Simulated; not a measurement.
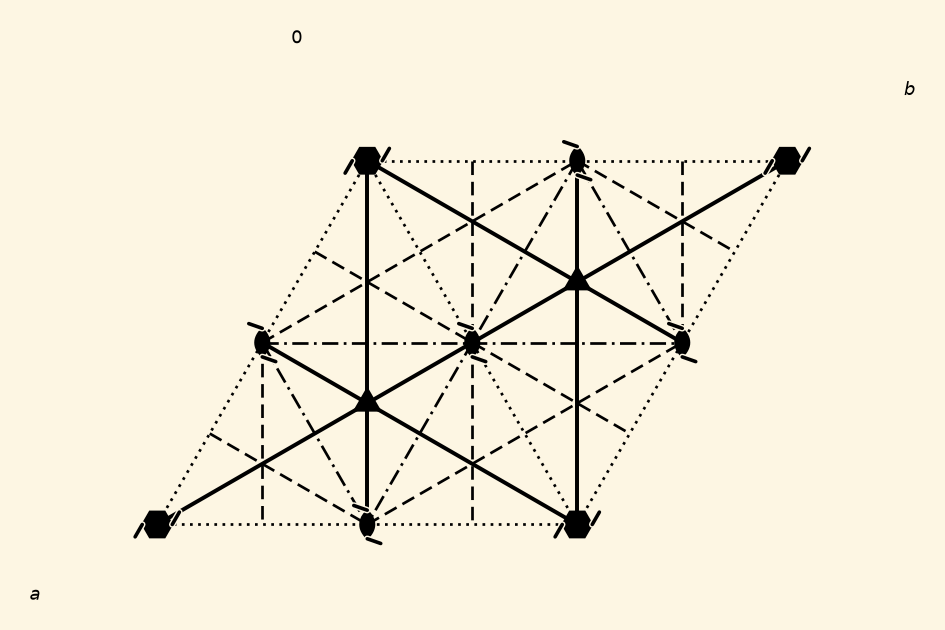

Symmetry elements of a space group, projected down c, computed from the operations of a computed or model structure of composition ZnSe.

Symbols follow the International Tables: origin at the upper left, the third axis towards the viewer; heavy, dashed, dotted, dash-dotted and dash-dot-dot lines are mirror, in-plane glide, out-of-plane glide, diagonal (n; with arrows d) and double (e) glide planes seen edge on; arrows at the rim are 2 (full head) and 2₁ (half head) axes in the plane; the corner sign is a plane parallel to the page; fractions are heights. Handed screw axes carry their printed symbol instead of tails.

Question: Give the Hermann–Mauguin symbol and number.

Answer: P6₃mc, No. 186; primitive hexagonal, point group 6mm, 12 general positions a cell.

Question: List the elements shown.

Answer: 6₃ axes along c at (0, 0); 3 axes along c at (1/3, 2/3), (2/3, 1/3); 2₁ axes along c at (0, 1/2), (1/2, 0), (1/2, 1/2); mirror planes holding c and [1 2 0] or [2 1 0] or [−1 1 0]; in-plane glide planes holding c and [1 2 0] or [2 1 0] or [−1 1 0]; c glide planes normal to a*, at x = 0; n glide planes normal to a*, at x = 1/2; c glide planes normal to b*, at y = 0; n glide planes normal to b*, at y = 1/2; c glide planes holding c and [1 1 0]; diagonal glide planes holding c and [1 1 0]. Heights repeat every half period; positions are (a, b) fractions, modulo 1.

Timing: the run behind this (4 atoms in its input) took 75 s of wall time on one thread of Intel Xeon 6975P-C (Granite Rapids), with a peak memory of 0.63 GiB. Launch command: `dft run input.yaml --threads 1 --pin off --max-ram 2560MiB --backend cpu --events-out ev --progress --plain --runs-dir out`. The host was shared with other jobs. The program was a development build.
